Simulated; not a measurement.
# SiO2: random displacements

Aim: for SiO2, see what random moves of the atoms cost.

Computed with an electronic-structure code (DFT PBEsol, scalar-relativistic, plane waves, PAW, unless a step's input says otherwise).

1 further run of the same task is left out (set aside as unsound or not needed). Runs told in other sessions of the task aren't counted.

### 1 The starting structure

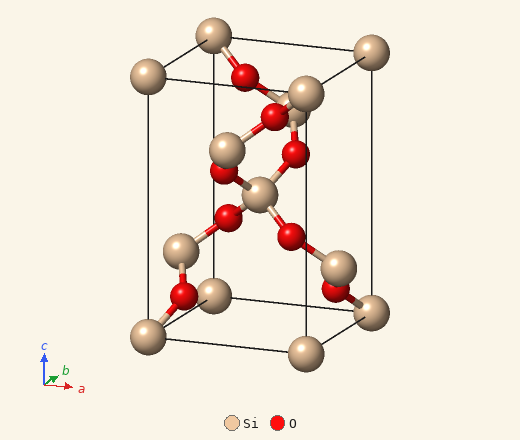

The starting structure, seen slightly off an axis (silicon light orange, oxygen red). Atoms on the faces are drawn again on the opposite ones. The cell drawn here is the conventional one.

As a file:

```
CELL_PARAMETERS angstrom
-2.37405 2.37405 3.74400
2.37405 -2.37405 3.74400
2.37405 2.37405 -3.74400
ATOMIC_POSITIONS crystal
Si 0.00000 0.00000 0.00000
Si 0.75000 0.25000 0.50000
O 0.99838 0.62500 0.87338
O 0.37500 0.24838 0.37338
O 0.75162 0.12500 0.12662
O 0.87500 0.00162 0.62662
```

No relaxation comes first: the listed cell is the starting point.

### 2 Zero of energy

The reference gives a free energy of -3493.1976 eV, pressure 1.08 GPa, largest force 0.006 eV/Å and gap on the mesh 5.97 eV. It was computed beforehand with the settings of the runs below.

### 3 Setting up random displacements

All atoms are moved at random with no net shift, in some cells together with a random strain.

### 4 Point rms move = 0.055 Å

File input.yaml:

```yaml
crystal:
  lattice:
    - [-2.3716763016, 2.2812480306, 3.8028040508]
    - [2.3523564451, -2.3376935485, 3.8263452304]
    - [2.3817229254, 2.3477401723, -3.8385958461]
  atoms:
    - { symbol: Si, position: [-0.0126976146, -0.0049738696, -0.0059835609] }
    - { symbol: Si, position: [0.7488910606, 0.2567330751, 0.5037497604] }
    - { symbol: O, position: [0.9952146094, 0.625682778, 0.8641037684] }
    - { symbol: O, position: [0.3942292137, 0.2409119978, 0.3863964225] }
    - { symbol: O, position: [0.750445892, 0.1299922266, 0.1332985181] }
    - { symbol: O, position: [0.8739168389, 0.0016537922, 0.6184350915] }
basis:
  ecutwfc: 420
kpoints:
  mp_grid: { grid: [8, 8, 8] }
hamiltonian:
  xc: pbesol
scf:
  occupations: { method: gaussian, width: 0.05 }
output:
  forces: true
  stress: true
  eigenvalues: true
```

Run with:

```console
$ dft run input.yaml --threads 4 --pin off --max-ram 9216MiB --backend cpu --events-out ev --progress --plain --runs-dir out
```

The log of the run:

```text
Warning: RAYON_NUM_THREADS=4 ignored (pool sized by the plan → 4); use --threads N
Engine: dft, x86_64-unknown-linux-gnu
Pseudopotentials: kind: paw
Pseudopotential: Si, paw, valence charge 4, recommended cutoff 420 eV (normal), Si.paw
Pseudopotential: O, paw, valence charge 6, recommended cutoff 420 eV (normal), O.paw
Functional definition: PBEsol
  exchange = pbesol_x
  correlation = pbesol_c
Crystal: 6 atoms, lattice volume = 83.587 Å³
Basis set: ecut = 420 eV, 1625 PW (Γ), exchange–correlation on 72×72×72 points (8 copies of the dense FFT grid, shifted against one another)
Bands: 22, of which v1, the nominal top of the filled ones, is band 16 counted from 1 (15 counted from 0)
Symmetry: 1 space group operations
Space group: P1 (ITA 1), of the structure as read, at distance tolerance 4.4e-5 Å
k-points: 260 of 512 (time reversal used)
Non-local potential: Si, projectors of the file, l = 0: 2, l = 1: 2, l = 2: 2
Non-local potential: O, projectors of the file, l = 0: 2, l = 1: 2, l = 2: 1
PAW form: soft (Blöchl's): semilocal exchange-correlation on the pseudo side does not see the compensation charge
PAW frozen core: Si, regenerated for the run's functional, and the local potential with it (the file was generated under x = pbe(κ = 0.804, μ = 0.2195149727645171), c = pbe(β = 0.06672455060314922))
PAW frozen core: O, regenerated for the run's functional, and the local potential with it (the file was generated under x = pbe(κ = 0.804, μ = 0.2195149727645171), c = pbe(β = 0.06672455060314922))
PAW one-centre angular grid: Si, 110 points (default); XC on 64 Gauss nodes
PAW one-centre angular grid: O, 110 points (default); XC on 64 Gauss nodes
Initial density: superposition of atomic densities (neutral atoms: chi_scale 0, normalization atom), corrected by the library's trained network
Initial wavefunctions: pseudopotential atomic-orbital guess
Functional: x = pbesol(κ = 0.804, μ = 0.12345679012345678), c = pbesol(β = 0.046)
SCF iter   1: F=—  HF=-3492.771279 eV  |F-HF|=—  |Δ(HF+E_count)|=         —  Δρ=1.05e-2  dr2=6.84e-2  ethr=1.77e-3  ⟨swp⟩=6.8  Hψ=34000  notcnv=0  defer=7
preconditioner: auto → none  [insulator: Δε(μ)=5.673 eV  Ē_g=16.535 eV  σ=0.050 eV  W_gap=1.00  n_scr=14 (ndim 8)  ℏωp=23.0 eV  f_vac=0.207  D(μ)=0.00/eV (n_scr^D=0)  ε∞_Penn≈2.9]
SCF iter   2: F=—  HF=-3492.755925 eV  |F-HF|=—  |Δ(HF+E_count)|=   1.54e-2  Δρ=3.85e-3  dr2=7.74e-3  ethr=2.14e-4  ⟨swp⟩=2.0  Hψ=12018  notcnv=0  defer=473
SCF iter   3: F=—  HF=-3492.753690 eV  |F-HF|=—  |Δ(HF+E_count)|=   2.24e-3  Δρ=5.74e-4  dr2=9.45e-5  ethr=2.42e-5  ⟨swp⟩=2.0  Hψ=9222  notcnv=0  defer=213
automatic band count: iteration 3 solves 21 bands in place of 22: the levels show a gap, and the empty bands left out lie too high to hold charge; the band table lists the bands solved (type scf.n_extra_bands for more)
SCF iter   4: F=—  HF=-3492.753957 eV  |F-HF|=—  |Δ(HF+E_count)|=   2.67e-4  Δρ=2.36e-4  dr2=3.65e-5  ethr=2.95e-7  ⟨swp⟩=2.0  Hψ=9407  notcnv=0  defer=213
SCF iter   5: F=—  HF=-3492.753956 eV  |F-HF|=—  |Δ(HF+E_count)|=   9.83e-7  Δρ=5.19e-5  dr2=1.38e-6  ethr=1.14e-7  ⟨swp⟩=2.0  Hψ=8331  notcnv=0  defer=213
SCF iter   6: F=—  HF=-3492.753956 eV  |F-HF|=—  |Δ(HF+E_count)|=   5.22e-7  Δρ=1.88e-5  dr2=1.01e-7  ethr=3.13e-10  ⟨swp⟩=9.8  Hψ=28702  notcnv=0
SCF iter   7: F=-3492.753956 eV  HF=-3492.753956 eV  |F-HF|=9.38e-9  |Δ(HF+E_count)|=   1.65e-7  Δρ=3.80e-6  dr2=1.31e-8  ethr=3.13e-10  ⟨swp⟩=5.4  Hψ=23802  notcnv=0
SCF 1 converged in 7 iterations: F = -3492.753956 eV  dr2 = 1.31e-8
SCF converged after 7 iterations
Free energy (F): -3492.753956 eV
Harris-Foulkes:  -3492.753956 eV  (|F-HF|=9.38e-9)
Internal energy: -3492.753956 eV  (E = F + TS)
E sigma→0 (E₀):  -3492.753956 eV
Fermi energy:    4.250920 eV
--- Per-component energies (eV) ---
  E_band       = -171.831815
  E_kinetic    = 804.442341
  E_local      = -2202.465841  (includes V_loc(G=0)·N_el)
  E_nonlocal   = 243.250134
  E_hartree    = 803.958919
  E_xc         = -403.833417
  E_vxc        = -471.531974  (∫ρ·V_xc dr)
  E_paw        = -1612.178242  (= ΣΔE_a)
  E_vpaw       = -153.453635  (= ΣTr[D̂ρ^β])
  E_aug_tail   = 0.010351  (compensation charges beyond the density's cutoff)
  E_ewald      = -1126.142475
  E_core_change = 0.204273  (= ΣΔE_core)
  E_smearing   = -0.000000  (= −TS)
  E_closure    = -0.000000  (closes the sum)
  Σ components = -3492.753956   (vs F -3492.753956, Δ=0.00e0)
--- Forces (eV/Å), atoms counted from 1 ---
  atom   1  Si     0.39682041     0.36329580     2.35591976
  atom   2  Si    -1.93064509     2.18525345     1.48960018
  atom   3  O      0.47638251     0.65978634     0.25407416
  atom   4  O      1.25387791    -4.78975142    -3.51076352
  atom   5  O     -0.57108073    -0.24987368     0.49593798
  atom   6  O      0.37465446     1.83127606    -1.08474214
  max |Σ_I F_I| component: 2.64e-5 eV/Å
--- Stress (GPa, compression-positive) ---
        6.252401      -5.782457       0.091273
       -5.782466       6.392444       4.479330
        0.091269       4.479336       2.970337
  P = ⅓ Tr σ = 5.2051 GPa (52.051 kbar)
--- Band table (eV; the first three rows and the last of 260) ---
  k-point 0: bands = ["-17.9599", "-15.9110", "-15.8026", "-15.4473", "-7.7013", "-4.2323", "-3.9931", "-3.8964", "-1.3031", "-0.9998", "-0.2826", "-0.1857", "-0.1600", "0.1605", "1.1338", "1.3595", "7.1423", "9.7722", "11.9815", "12.2955", "12.4835"]
  k-point 1: bands = ["-17.8901", "-15.9679", "-15.8177", "-15.5028", "-7.5445", "-4.2802", "-4.0480", "-3.7787", "-1.3498", "-0.9512", "-0.4770", "-0.2665", "-0.1749", "0.2525", "1.0960", "1.3304", "7.5187", "10.0466", "11.5825", "12.2068", "12.5518"]
  k-point 2: bands = ["-17.6882", "-16.1796", "-15.8426", "-15.6026", "-7.1121", "-4.5996", "-3.9082", "-3.6082", "-1.4903", "-0.9089", "-0.8052", "-0.4907", "-0.1049", "0.4094", "1.0110", "1.2444", "8.4666", "10.7386", "11.1077", "11.9542", "12.3920"]
  k-point 259: bands = ["-17.1993", "-16.8852", "-15.8835", "-15.4967", "-5.8736", "-5.4473", "-3.6855", "-3.3041", "-1.4011", "-1.2031", "-0.9818", "-0.7073", "-0.4443", "-0.1951", "0.9643", "1.3236", "9.9080", "10.1071", "10.8185", "11.0989", "12.9084"]
```

It took 5.8 s on 4 threads of Intel Xeon 6975P-C (Granite Rapids), shared host; peak memory 0.68 GiB.

### 5 Point rms move = 0.292 Å

File input.yaml:

```yaml
crystal:
  lattice:
    - [-2.3832743134, 2.3432723389, 3.8530049203]
    - [2.4783193405, -2.4132636348, 3.9576535535]
    - [2.4710823389, 2.5010716604, -3.8973860196]
  atoms:
    - { symbol: Si, position: [-0.0021140099, -0.019751777, -0.0250928768] }
    - { symbol: Si, position: [0.7788797022, 0.2281917479, 0.5059344025] }
    - { symbol: O, position: [0.9871359227, 0.6030027037, 0.8205435863] }
    - { symbol: O, position: [0.4148343992, 0.2570563233, 0.4161851198] }
    - { symbol: O, position: [0.703100651, 0.2324278534, 0.2056536351] }
    - { symbol: O, position: [0.8681633347, -0.0509268514, 0.576776133] }
basis:
  ecutwfc: 420
kpoints:
  mp_grid: { grid: [8, 8, 8] }
hamiltonian:
  xc: pbesol
scf:
  occupations: { method: gaussian, width: 0.05 }
output:
  forces: true
  stress: true
  eigenvalues: true
```

Run with:

```console
$ dft run input.yaml --threads 4 --pin off --max-ram 9216MiB --backend cpu --events-out ev --progress --plain --runs-dir out
```

The log of the run:

```text
[... 34 lines left out ...]
SCF 1 converged in 8 iterations: F = -3487.214709 eV  dr2 = 3.93e-8
SCF converged after 8 iterations
Free energy (F): -3487.214709 eV
Harris-Foulkes:  -3487.214709 eV  (|F-HF|=3.96e-8)
Internal energy: -3487.214709 eV  (E = F + TS)
E sigma→0 (E₀):  -3487.214709 eV
Fermi energy:    2.606863 eV
--- Per-component energies (eV) ---
  E_band       = -182.819936
  E_kinetic    = 790.082735
  E_local      = -2249.203633  (includes V_loc(G=0)·N_el)
  E_nonlocal   = 242.200759
  E_hartree    = 825.224902
  E_xc         = -399.839064
  E_vxc        = -466.294363  (∫ρ·V_xc dr)
  E_paw        = -1609.137339  (= ΣΔE_a)
  E_vpaw       = -150.064794  (= ΣTr[D̂ρ^β])
  E_aug_tail   = 0.009899  (compensation charges beyond the density's cutoff)
  E_ewald      = -1086.757242
  E_core_change = 0.204273  (= ΣΔE_core)
  E_smearing   = -0.000000  (= −TS)
  E_closure    = -0.000000  (closes the sum)
  Σ components = -3487.214709   (vs F -3487.214709, Δ=0.00e0)
--- Forces (eV/Å), atoms counted from 1 ---
  atom   1  Si     0.36142447     2.10777490     0.81637146
  atom   2  Si     5.83809580     5.19685603    -7.26864425
  atom   3  O      4.14147632     1.66425604     0.71909085
  atom   4  O     -0.47869511    -3.63465117    -4.15148252
  atom   5  O    -11.89176591    -6.94967634     9.96081324
  atom   6  O      2.02955211     1.61541880    -0.07616267
  max |Σ_I F_I| component: 8.77e-5 eV/Å
--- Stress (GPa, compression-positive) ---
       -7.348148      10.751733     -12.367138
       10.751738       0.801100     -14.004207
      -12.367141     -14.004204       2.672222
  P = ⅓ Tr σ = -1.2916 GPa (-12.916 kbar)
--- Band table (eV; the first three rows and the last of 260) ---
  k-point 0: bands = ["-18.3552", "-16.9391", "-16.0543", "-15.2673", "-7.5928", "-4.8175", "-4.2004", "-3.0033", "-2.2996", "-1.5876", "-1.3410", "-1.0793", "-0.8152", "0.2933", "0.6955", "1.3975", "3.7912", "7.2477", "8.0348", "9.0815", "9.7515"]
  k-point 1: bands = ["-18.3185", "-16.9541", "-16.1017", "-15.2665", "-7.5159", "-4.8071", "-4.3251", "-2.8901", "-2.3446", "-1.5736", "-1.3311", "-1.0698", "-0.8338", "0.1881", "0.7182", "1.3962", "3.9808", "7.3785", "7.8752", "9.0854", "9.8162"]
  k-point 2: bands = ["-18.2223", "-16.9953", "-16.2154", "-15.2672", "-7.3092", "-4.8931", "-4.4814", "-2.6619", "-2.4624", "-1.5866", "-1.3006", "-1.1567", "-0.7560", "0.0689", "0.7460", "1.3961", "4.3431", "7.4304", "7.8529", "9.0472", "9.8344"]
  k-point 259: bands = ["-17.8573", "-17.5025", "-16.0797", "-15.3800", "-6.4889", "-5.5452", "-3.6550", "-2.8971", "-2.1154", "-2.0052", "-1.7765", "-1.2472", "-0.9568", "-0.3798", "0.7842", "1.2252", "5.0038", "6.7341", "8.1368", "8.5613", "10.4661"]
```

Run time: 6.3 s. Hardware: 4 threads of Intel Xeon 6975P-C (Granite Rapids), shared host; peak memory 0.72 GiB.

### 6 Point rms move = 0.099 Å

File input.yaml:

```yaml
crystal:
  lattice:
    - [-2.37405, 2.37405, 3.744]
    - [2.37405, -2.37405, 3.744]
    - [2.37405, 2.37405, -3.744]
  atoms:
    - { symbol: Si, position: [0.0310013333, 0.0112946315, 0.0214960323] }
    - { symbol: Si, position: [0.7434265288, 0.2454281942, 0.5129688213] }
    - { symbol: O, position: [1.012574543, 0.609050848, 0.8731687446] }
    - { symbol: O, position: [0.3570885815, 0.2568833353, 0.3522032803] }
    - { symbol: O, position: [0.7524523283, 0.1273731201, 0.1300738696] }
    - { symbol: O, position: [0.853456685, -3.01291e-05, 0.610089252] }
basis:
  ecutwfc: 420
kpoints:
  mp_grid: { grid: [8, 8, 8] }
hamiltonian:
  xc: pbesol
scf:
  occupations: { method: gaussian, width: 0.05 }
output:
  forces: true
  stress: true
  eigenvalues: true
```

Run with:

```console
$ dft run input.yaml --threads 4 --pin off --max-ram 9216MiB --backend cpu --events-out ev --progress --plain --runs-dir out
```

The log of the run:

```text
Warning: RAYON_NUM_THREADS=4 ignored (pool sized by the plan → 4); use --threads N
[... 7 set-up lines as earlier in the session ...]
Crystal: 6 atoms, lattice volume = 84.406 Å³
Basis set: ecut = 420 eV, 1637 PW (Γ), exchange–correlation on 72×72×72 points (8 copies of the dense FFT grid, shifted against one another)
Bands: 22, of which v1, the nominal top of the filled ones, is band 16 counted from 1 (15 counted from 0)
[... 2 set-up lines as earlier in the session ...]
k-points: 260 of 512 (time reversal used)
[... 10 set-up lines as earlier in the session ...]
SCF iter   1: F=—  HF=-3491.919348 eV  |F-HF|=—  |Δ(HF+E_count)|=         —  Δρ=1.03e-2  dr2=6.77e-2  ethr=1.77e-3  ⟨swp⟩=6.8  Hψ=34046  notcnv=0  defer=16
preconditioner: auto → none  [insulator: Δε(μ)=5.013 eV  Ē_g=16.266 eV  σ=0.050 eV  W_gap=1.00  n_scr=14 (ndim 8)  ℏωp=22.9 eV  f_vac=0.200  D(μ)=0.00/eV (n_scr^D=0)  ε∞_Penn≈3.0]
SCF iter   2: F=—  HF=-3491.904853 eV  |F-HF|=—  |Δ(HF+E_count)|=   1.45e-2  Δρ=4.05e-3  dr2=8.94e-3  ethr=2.11e-4  ⟨swp⟩=2.0  Hψ=12233  notcnv=0  defer=412
SCF iter   3: F=—  HF=-3491.902318 eV  |F-HF|=—  |Δ(HF+E_count)|=   2.54e-3  Δρ=6.42e-4  dr2=1.46e-4  ethr=2.79e-5  ⟨swp⟩=2.0  Hψ=9725  notcnv=0  defer=152
automatic band count: iteration 3 solves 21 bands in place of 22: the levels show a gap, and the empty bands left out lie too high to hold charge; the band table lists the bands solved (type scf.n_extra_bands for more)
SCF iter   4: F=—  HF=-3491.902560 eV  |F-HF|=—  |Δ(HF+E_count)|=   2.42e-4  Δρ=3.37e-4  dr2=5.82e-5  ethr=4.55e-7  ⟨swp⟩=2.0  Hψ=8616  notcnv=0  defer=152
SCF iter   5: F=—  HF=-3491.902603 eV  |F-HF|=—  |Δ(HF+E_count)|=   4.37e-5  Δρ=4.45e-5  dr2=8.05e-7  ethr=1.82e-7  ⟨swp⟩=2.2  Hψ=8207  notcnv=0  defer=152
SCF iter   6: F=—  HF=-3491.902604 eV  |F-HF|=—  |Δ(HF+E_count)|=   1.08e-6  Δρ=2.13e-5  dr2=1.83e-7  ethr=3.13e-10  ⟨swp⟩=9.2  Hψ=28646  notcnv=0
SCF iter   7: F=-3491.902605 eV  HF=-3491.902605 eV  |F-HF|=5.57e-9  |Δ(HF+E_count)|=   1.60e-7  Δρ=9.23e-6  dr2=4.78e-8  ethr=3.13e-10  ⟨swp⟩=6.0  Hψ=26279  notcnv=0
SCF 1 converged in 7 iterations: F = -3491.902605 eV  dr2 = 4.78e-8
SCF converged after 7 iterations
Free energy (F): -3491.902605 eV
Harris-Foulkes:  -3491.902605 eV  (|F-HF|=5.57e-9)
Internal energy: -3491.902605 eV  (E = F + TS)
E sigma→0 (E₀):  -3491.902605 eV
Fermi energy:    4.250929 eV
--- Per-component energies (eV) ---
  E_band       = -172.704646
  E_kinetic    = 801.721651
  E_local      = -2181.631796  (includes V_loc(G=0)·N_el)
  E_nonlocal   = 243.176182
  E_hartree    = 793.800663
  E_xc         = -403.190802
  E_vxc        = -470.680995  (∫ρ·V_xc dr)
  E_paw        = -1611.682774  (= ΣΔE_a)
  E_vpaw       = -152.900852  (= ΣTr[D̂ρ^β])
  E_aug_tail   = 0.010224  (compensation charges beyond the density's cutoff)
  E_ewald      = -1134.310226
  E_core_change = 0.204273  (= ΣΔE_core)
  E_smearing   = -0.000000  (= −TS)
  E_closure    = 0.000000  (closes the sum)
  Σ components = -3491.902605   (vs F -3491.902605, Δ=0.00e0)
--- Forces (eV/Å), atoms counted from 1 ---
  atom   1  Si    -3.07278231    -7.46791403    -7.50019861
  atom   2  Si    -0.29266775    -3.10059315     4.68067180
  atom   3  O      2.31056154    -0.52962356     1.46685870
  atom   4  O      2.53282106     5.88604259     4.74119237
  atom   5  O     -0.50353712     1.00108941     0.03759335
  atom   6  O     -0.97440949     4.21096434    -3.42617670
  max |Σ_I F_I| component: 5.91e-5 eV/Å
--- Stress (GPa, compression-positive) ---
       -3.930584       4.607999      10.531991
        4.607987      12.036662       7.060442
       10.531984       7.060443       3.943783
  P = ⅓ Tr σ = 4.0166 GPa (40.166 kbar)
--- Band table (eV; the first three rows and the last of 260) ---
  k-point 0: bands = ["-18.3059", "-16.5541", "-15.6108", "-14.7690", "-7.6338", "-4.5444", "-4.0965", "-3.5703", "-1.6605", "-1.2183", "-0.4084", "-0.3752", "0.0873", "0.1488", "1.1991", "1.5867", "6.8143", "9.6038", "11.6977", "11.9144", "12.1877"]
  k-point 1: bands = ["-18.2541", "-16.6014", "-15.6178", "-14.8159", "-7.5034", "-4.6382", "-4.0227", "-3.5132", "-1.7306", "-1.1886", "-0.5707", "-0.3637", "-0.0054", "0.2585", "1.1584", "1.5639", "7.1758", "9.8291", "11.3830", "11.8307", "12.0671"]
  k-point 2: bands = ["-18.1126", "-16.7325", "-15.6347", "-14.9257", "-7.1426", "-4.9204", "-3.8325", "-3.3606", "-1.8729", "-1.1755", "-0.9065", "-0.4774", "-0.0016", "0.4234", "1.0930", "1.5100", "8.0707", "10.3544", "10.9063", "11.6185", "11.7470"]
  k-point 259: bands = ["-17.9739", "-16.5419", "-16.1697", "-14.9005", "-6.2384", "-5.0187", "-4.0168", "-2.8059", "-2.0132", "-1.7394", "-0.8218", "-0.6795", "-0.2715", "0.2599", "0.3877", "1.6875", "9.5448", "9.9697", "10.1676", "10.8468", "12.6769"]
```

Run time: 5.9 s. Hardware: 4 threads of Intel Xeon 6975P-C (Granite Rapids), shared host; peak memory 0.69 GiB.

[end of part 1 of 2]
